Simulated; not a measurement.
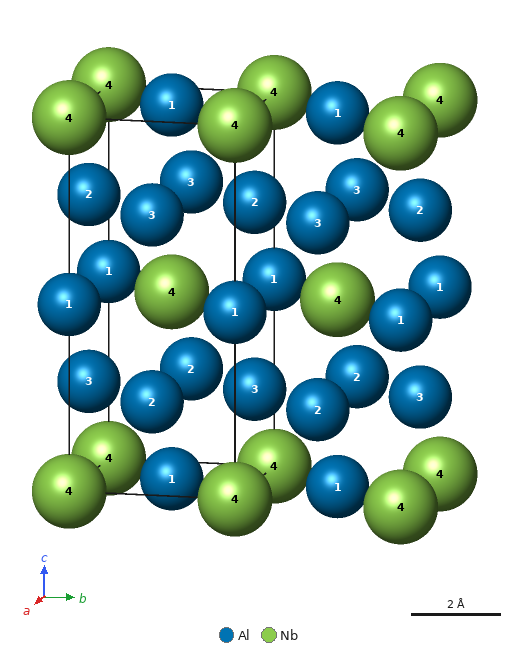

Reference structure: a symmetric starting cell of NbAl$_{3}$. A spheres-only model of the conventional cell (2 times the calculation's cell), repeated 1 × 2 × 1 with one cell outlined, seen slightly off an axis. Lengths and directions refer to the drawn axes.

These are results of DFT PBE, scalar-relativistic, plane waves, PAW, not measurements. Settings: plane-wave cutoff 420 eV; k-point mesh 16 × 16 × 16; occupations gaussian; smearing width 0.1 eV; no spin polarisation.

The variant: The cell is strained by +3.8 % along c and +2.3 % across it (volume +8.6 %), the atoms keeping their fractional coordinates. No relaxation follows. The starting cell wasn't computed here and needn't be at equilibrium, so the pressure needn't be due to the change alone.

Input
```yaml
crystal:
  lattice:
    - [-1.9608051523, 1.9608051523, 4.4549625241]
    - [1.9608051523, -1.9608051523, 4.4549625241]
    - [1.9608051523, 1.9608051523, -4.4549625241]
  atoms:
    - { symbol: Al, position: [0.5, 0.5, 0.0] }
    - { symbol: Al, position: [0.75, 0.25, 0.5] }
    - { symbol: Al, position: [0.25, 0.75, 0.5] }
    - { symbol: Nb, position: [0.0, 0.0, 0.0] }
basis:
  ecutwfc: 420
kpoints:
  mp_grid: { grid: [16, 16, 16] }
hamiltonian:
  xc: pbe
scf:
  occupations: { method: gaussian, width: 0.1 }
output:
  forces: true
  stress: true
  eigenvalues: true
```

Run as
```bash
dft run input.yaml --threads 1 --pin off --max-ram 1331MiB --backend cpu --events-out ev --progress --plain --runs-dir out
```

> What is the effect?

Among the bonded contacts that change: Al–Al 2.878 → 2.968 Å, Al–Nb 2.878 → 2.968 Å, Al–Al 2.711 → 2.773 Å, Al–Nb 2.711 → 2.773 Å. The space group stays I4/mmm (No. 139). The pressure is −7.3 GPa (not all of it need come from the change, since the unchanged cell can be under pressure at this level too). The principal stresses (compression positive) are −8.8 GPa along c and −6.6 GPa across it. All forces vanish by symmetry.

Drawn alike, the variant:

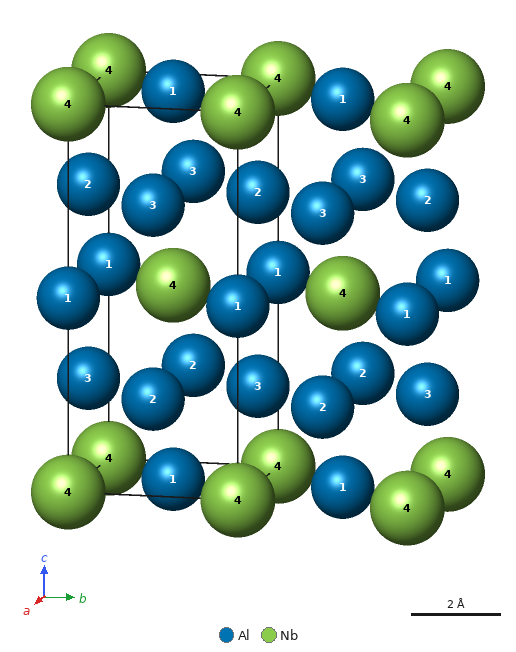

The PBE single point behind this (4 atoms in its input) took 33 s of wall time on one thread (processor not recorded). The program was a development build.
